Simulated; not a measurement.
```yaml
crystal:
  lattice:
    - [3.81514, 0.00000, -8.55313]
    - [0.00000, -3.81514, 0.00000]
    - [-3.81514, 0.00000, 0.00000]
  atoms:
    - { symbol: Ti, position: [0.49407, 0.50000, 0.99925] }
    - { symbol: Ti, position: [0.99407, 0.00000, 0.99925] }
    - { symbol: Al, position: [0.01067, 0.50000, 0.51580] }
    - { symbol: Al, position: [0.51067, 0.00000, 0.51580] }
    - { symbol: Al, position: [0.74993, 0.50000, 0.74277] }
    - { symbol: Al, position: [0.24993, 0.00000, 0.74277] }
    - { symbol: Al, position: [0.24993, 0.50000, 0.24277] }
    - { symbol: Al, position: [0.74993, 0.00000, 0.24277] }
```

Space group Cm; a point of a scan over the structure, not its minimum; a cell that goes back to a database of computed crystals (as listed there, or changed since), not necessarily the ambient phase; not relaxed (largest force 0.4 eV/Å); computed without spin polarisation; PAW files of the earlier set (soft_1).

All numbers below come from DFT PBEsol, scalar-relativistic, plane waves, PAW.

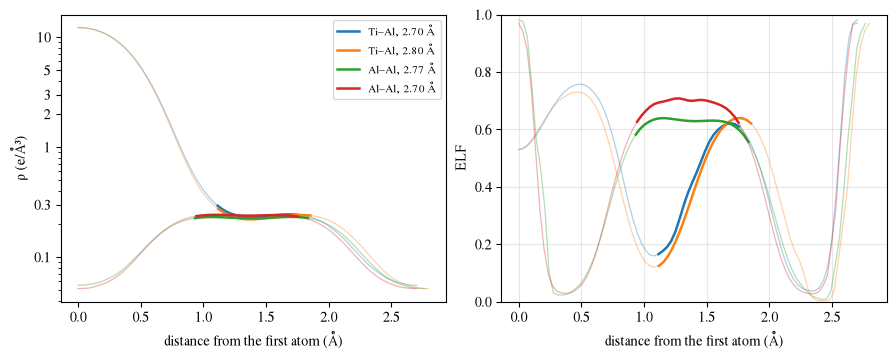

TiAl3. Valence charge density (pseudo) and electron localisation function along straight lines between neighbouring atoms. Thin, pale parts lie inside the atomic spheres.

In a PAW calculation such maps are meaningful between the atoms, not at the nuclei.

### What can be read from the curves?

Ti–Al (2.70 Å): ρ is about 0.23 e/Å³ halfway; the ELF is about 0.40 at the midpoint.
Ti–Al (2.80 Å): the density is about 0.22 e/Å³ at the midpoint; the ELF is about 0.40 at the midpoint.
Al–Al (2.77 Å): ρ is about 0.22 e/Å³ halfway; the ELF peaks at about 0.65 between the atoms.
Al–Al (2.70 Å): ρ at the midpoint is about 0.24 e/Å³; the ELF peaks at about 0.70 between the atoms.

The PBEsol single point behind this (4 atoms in its input) took 1.9 min (wall time) on 2 threads of Arm Neoverse N1, with a peak memory of 1.2 GiB. Command: `dft run input.yaml --threads 2 --pin off --max-ram 4096MiB --backend cpu --events-out ev --progress --plain --runs-dir out`. The host was shared with other jobs. The program was a development build.
